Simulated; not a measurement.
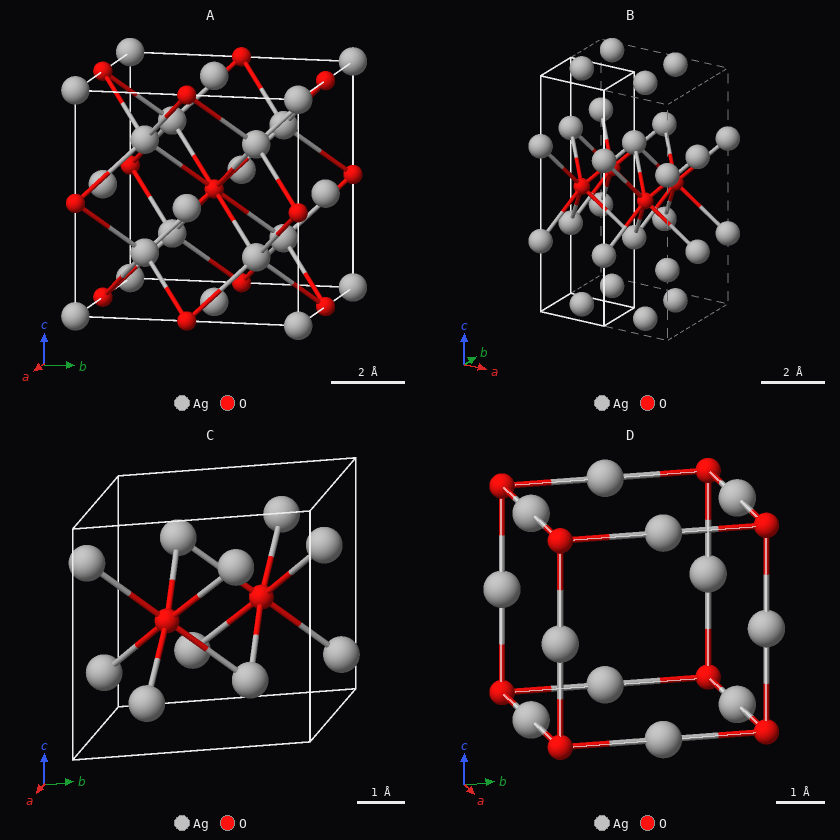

Four structures of Ag3O, each relaxed to rest (conventional cells in solid outline, small ones repeated, each panel with its own scale). Method: DFT PBE, scalar-relativistic, plane waves, PAW, without spin polarisation.

> Give the type and space group of each panel.

A: D0₃ (BiF₃ or Fe₃Al type), Fm-3m; B: 4 atoms a cell on a primitive hexagonal lattice, P-6m2; C: 8 atoms a cell on a primitive hexagonal lattice, P-31m; D: ReO₃ type, Pm-3m.

> Which of these is lowest in energy, and how far above it do the others lie?

C, then B (+127 meV/atom), D (+245 meV/atom) and A (+304 meV/atom), energies at zero smearing.

> Collect the results in a table.

| panel | structure | E − E(lowest) (meV/atom) | volume (Å³/atom) | gap (eV) |
| --- | --- | --- | --- | --- |
| C | P-31m | 0 | 15.8 | metal |
| B | P-6m2 | 127 | 15.5 | metal |
| D | Pm-3m | 245 | 22.5 | metal |
| A | Fm-3m | 304 | 15.7 | metal |

Some of these may be structure types tried for this composition rather than known phases, and the most stable form need not be among them. Gaps are taken on the k-mesh, the band path or extra points of each run.

Wall time of the runs: PBE cell relaxation (3 runs, 4 to 8 atoms), 14 s to 2.1 min each; PBE single point (4 atoms), 1.9 min. They ran on one thread of Arm Neoverse V2 or Intel Xeon 6975P-C (Granite Rapids). This isn't a like-for-like benchmark. The hosts were shared, so the times are rough. The program was a development build.
